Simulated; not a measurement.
```xyz
12
Lattice="0.0000 6.0538 0.0000 3.4952 0.0000 0.0000 0.0000 -3.0269 -16.2491" Properties=species:S:1:pos:R:3 pbc="T T T"
Te    1.7476    2.0179  -11.3533
Te    0.0000   -1.0090  -11.3533
Te    1.7476    2.0179   -3.7287
Te    0.0000    5.0448   -3.7287
Te    1.7476    2.0179  -15.3397
Te    0.0000   -1.0090  -15.3397
Te    1.7476    2.0179   -7.7151
Te    0.0000   -1.0090   -7.7151
Mo    1.7476    0.0000   -9.5342
Mo    0.0000    3.0269   -9.5342
Mo    1.7476    0.0000   -1.9096
Mo    0.0000    3.0269   -1.9096
```

Space group Cm; a cell that goes back to a database of computed crystals (as listed there, or changed since), not necessarily the ambient phase; not relaxed (largest force 1.4 eV/Å); computed pressure about −5 GPa in this cell; computed without spin polarisation.

Computed with DFT PBE+D3(BJ), scalar-relativistic, plane waves, PAW.

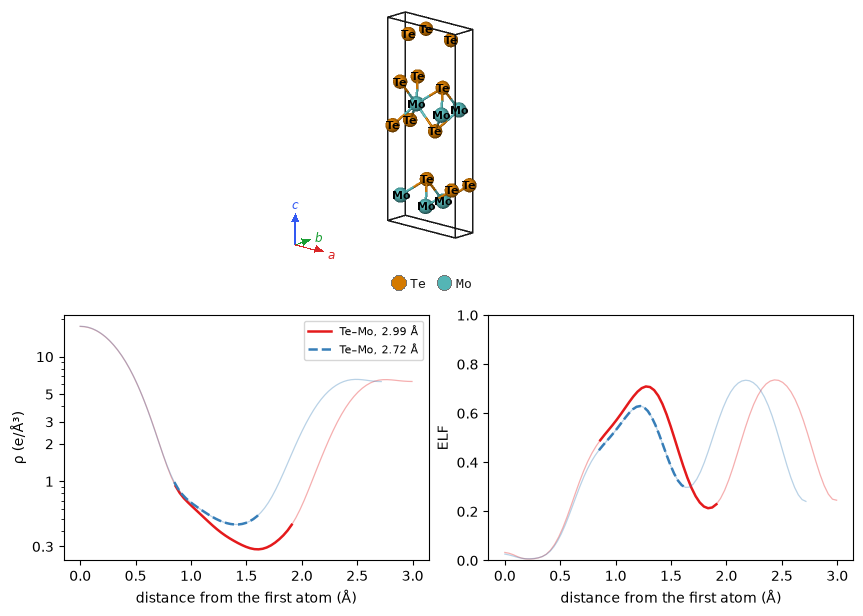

Te2Mo. Valence charge density (pseudo) and ELF along straight lines between neighbouring atoms. Thin, pale parts lie inside the atomic spheres. The structure is drawn too.

Core electrons are frozen (PAW), and the valence fields are smoothed inside the atomic spheres.

What can be read from the curves?

Te–Mo (2.99 Å): the density is about 0.3 e/Å³ at the midpoint; the ELF peaks at about 0.70 between the atoms.
Te–Mo (2.72 Å): ρ at the midpoint is about 0.45 e/Å³; the ELF is about 0.55 at the midpoint.

Run time: the PBE+D3(BJ) single point behind this (6 atoms in its input) took 49 s on 2 threads of Intel Xeon Platinum 8259CL (Skylake/Cascade Lake), with a peak memory of 0.83 GiB. Launch command: `dft run input.yaml --threads 2 --pin off --max-ram 4096MiB --backend cpu --events-out ev --progress --plain --runs-dir out`. The host was shared, so the time is rough. The program was a development build.
